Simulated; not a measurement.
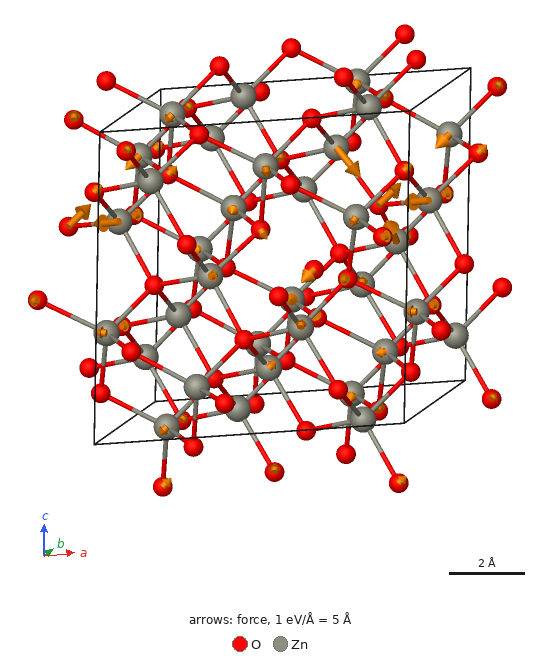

Starting geometry of a defect cell of composition Zn23O25 (cell charge +2) with the computed forces as orange arrows. A ball-and-stick model of the cell of the calculation, seen slightly off an axis.

Case: O on a Zn site (b), charge +2, atoms relaxed at the host's cell.

The calculation used DFT PBE, scalar-relativistic, plane waves, PAW. Set-up: plane-wave cutoff 420 eV; k-point mesh 2 × 2 × 2; occupations gaussian; smearing width 0.01 eV; mesh shifted by (0.5, 0.5, 0.5); no spin polarisation; atoms relaxed in a fixed cell; force threshold 0.025 eV/Å; at most 45 steps.

Q: What follows when this structure is relaxed?

A: It isn't relaxed: the largest force vector, on Zn atoms, is 0.21 eV/Å. The final displacements follow the starting forces only in part (cosine between the two patterns 0.55). After 4 geometry steps the energy has fallen by 20.1 meV per cell of the calculation. Largest force component: 0.21 eV/Å at the start, 0.0022 eV/Å at the end. An O atom moves most: 0.099 Å along [1 1 1]. Largest moves by element: O 0.099 Å, Zn 0.026 Å. The cell doesn't change. Among the contacts that change: O–Zn 2.016 → 2.038 Å, O–Zn 1.939 → 1.917 Å, O–Zn 1.997 → 1.988 Å, O–Zn 2.045 → 2.037 Å. Among the angles between lasting bonds that change: Zn–O–Zn 106.1° → 104.0°. The run took about 4 core-minutes on a shared host.

Limits of the set-up: the k-point mesh may be coarse for a cell with partly filled bands; the periodic images lie only 8.4 Å apart, so the values are limited by the cell's size; the cell is charged, on a uniform background, and energies carry no finite-size correction.
